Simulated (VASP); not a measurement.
**A series of single points on Tc**

System: Tc (1 atom in the cell).
Method: Kohn-Sham DFT of a periodic cell, PBE, VASP PAW PBE potentials, recommended, no spin polarisation (VASP 6.6.1).

The 7 runs differ only in the geometry, by an even scaling of the cell at fixed fractional positions. The structure derives from an entry of the Crystallography Open Database.

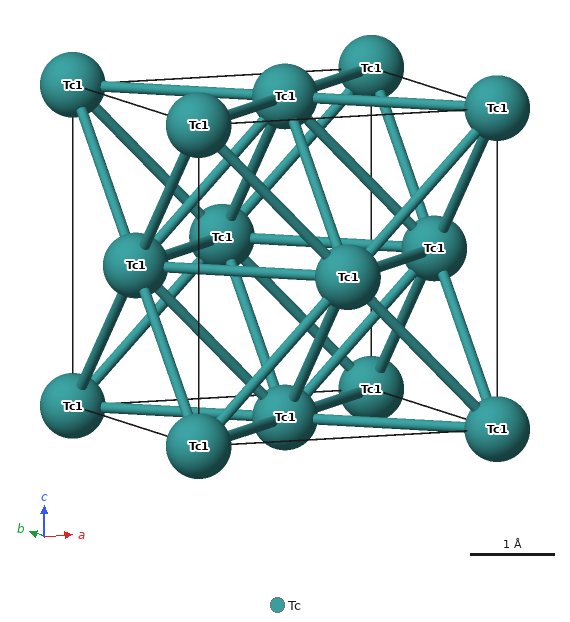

Figure 1. The structure of run 4 (ball-and-stick view of the cell 4 times as large as that of the calculation, set on its symmetry axes, seen slightly off an axis; atoms are numbered from 1 in the order of the input).

### INCAR of run 4
```
PREC = Accurate
ENCUT = 520
EDIFF = 1E-7
ISMEAR = -1
SIGMA = 0.05
LREAL = F
LASPH = T
NELM = 80
ALGO = Normal
ISIF = 2
LWAVE = F
LCHARG = T
GGA = PE
LELF = T
LVHAR = T
NBANDS = 12
```

### KPOINTS of run 4
```
regular mesh
0
Gamma
  12 12 12
```

### POSCAR of run 4
```
Tc
1.0
    0.0000000000      1.9500000000      1.9500000000
    1.9500000000      0.0000000000      1.9500000000
    1.9500000000      1.9500000000      0.0000000000
Tc
1
Direct
    0.0000000000      0.0000000000      0.0000000000
```

Command:
```bash
cat potpaw_PBE.64/Tc_pv/POTCAR > POTCAR
mpirun -np 1 vasp_std > vasp.out
```

Run 3 has the same physical settings and fractional positions; its lattice vectors (Å) are:
```
   0.000000    1.936912    1.936912
   1.936912    0.000000    1.936912
   1.936912    1.936912    0.000000
```

### Results, with one run withheld

```csv
run,volume per atom (Å³),"free energy per atom, from the lowest run given (meV)",pressure (GPa)
1,13.940,16.32,12.23
2,14.237,0.00,5.14
3,14.533,?,?
4,14.830,3.27,−6.86
5,15.126,20.39,−11.92
6,15.423,46.36,−16.43
7,15.720,80.21,−20.44
```

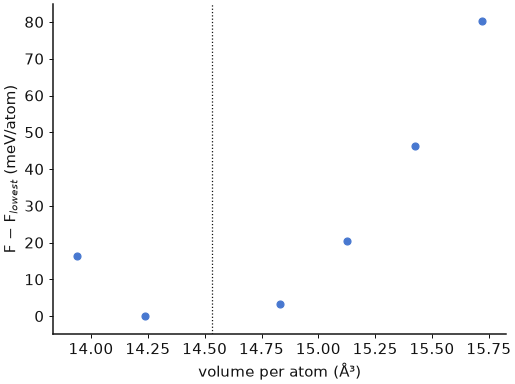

Figure 2. Free energy per atom of the runs given; the dotted line marks run 3.

Fit the runs given and predict run 3.

A cubic polynomial in V^(−2/3) (the Birch–Murnaghan form), fitted to the 6 runs given, misses them by at most 0.04 meV per atom. With x = V^(−2/3) − 0.16547 Å⁻², it reads F = 4.4556 − 6009 x + 1.0546e+06 x² + 1.8441e+06 x³ (meV per atom). At run 3 it gives −3.91 meV per atom, and the run itself gives −3.91. The slope of the fit gives a pressure −dF/dV of −1.00 GPa there, and the run prints −1.20 GPa. The two needn't agree exactly: the fit is approximate, and the printed stress carries an error of its own. The fit has its minimum at 14.484 Å³ per atom, where V d²F/dV² gives 298 GPa: the bulk modulus at this level, since symmetry fixes the shape and the positions.

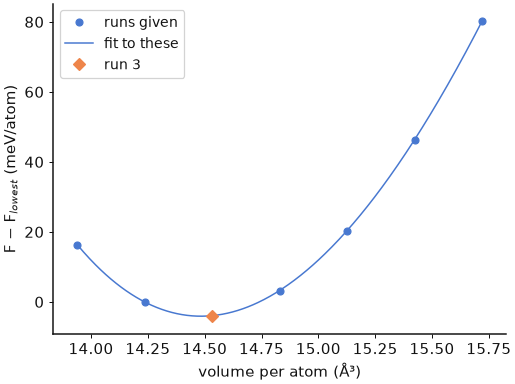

Figure 3. The fit and the withheld run.

### OSZICAR and lines of OUTCAR (run 3)
```
N       E                     dE             d eps       ncg     rms          rms(c)
DAV:   1     0.117124387502E+03    0.11712E+03   -0.76989E+03  1752   0.102E+03
DAV:   2    -0.933503924794E+01   -0.12646E+03   -0.12330E+03  1920   0.312E+02
DAV:   3    -0.110292447303E+02   -0.16942E+01   -0.16897E+01  1916   0.417E+01
DAV:   4    -0.110361758666E+02   -0.69311E-02   -0.69309E-02  1876   0.293E+00
DAV:   5    -0.110362280931E+02   -0.52227E-04   -0.52226E-04  1940   0.245E-01    0.163E+01
DAV:   6    -0.103633969352E+02    0.67283E+00   -0.90919E-01  1760   0.127E+01    0.491E+00
DAV:   7    -0.102875551494E+02    0.75842E-01   -0.14119E-01  1880   0.485E+00    0.608E-01
DAV:   8    -0.102827648477E+02    0.47903E-02   -0.55959E-03  1744   0.911E-01    0.221E-01
DAV:   9    -0.102826997447E+02    0.65103E-04   -0.17678E-04  2012   0.181E-01    0.119E-02
DAV:  10    -0.102826979357E+02    0.18091E-05   -0.39467E-06  1804   0.223E-02    0.262E-03
DAV:  11    -0.102826971000E+02    0.83569E-06   -0.11122E-07  1688   0.437E-03    0.697E-04
DAV:  12    -0.102826974833E+02   -0.38332E-06   -0.13025E-08   976   0.135E-03    0.186E-04
DAV:  13    -0.102826974454E+02    0.37889E-07   -0.16441E-09   936   0.519E-04
   1 F= -.10282697E+02 E0= -.10277744E+02  d E =-.990781E-02
[... from OUTCAR:]
  free energy    TOTEN  =       -10.28269745 eV
  energy without entropy =      -10.27278963  energy(sigma->0) =      -10.27774354
 E-fermi :  12.6265     XC(G=0): -13.7086     alpha+bet :-20.0298
  free  energy   TOTEN  =       -10.2826974454 eV
  energy  without entropy=      -10.2727896305  energy(sigma->0) =      -10.27774354
```

Wall times: PBE single point, 7.2 s; PBE equation of state (6 runs), 8.4 to 11 s each. They ran on one MPI rank of Intel Xeon Platinum 8488C (Sapphire Rapids). The times give a sense of scale, and aren't a controlled comparison. The hosts were shared with other jobs.
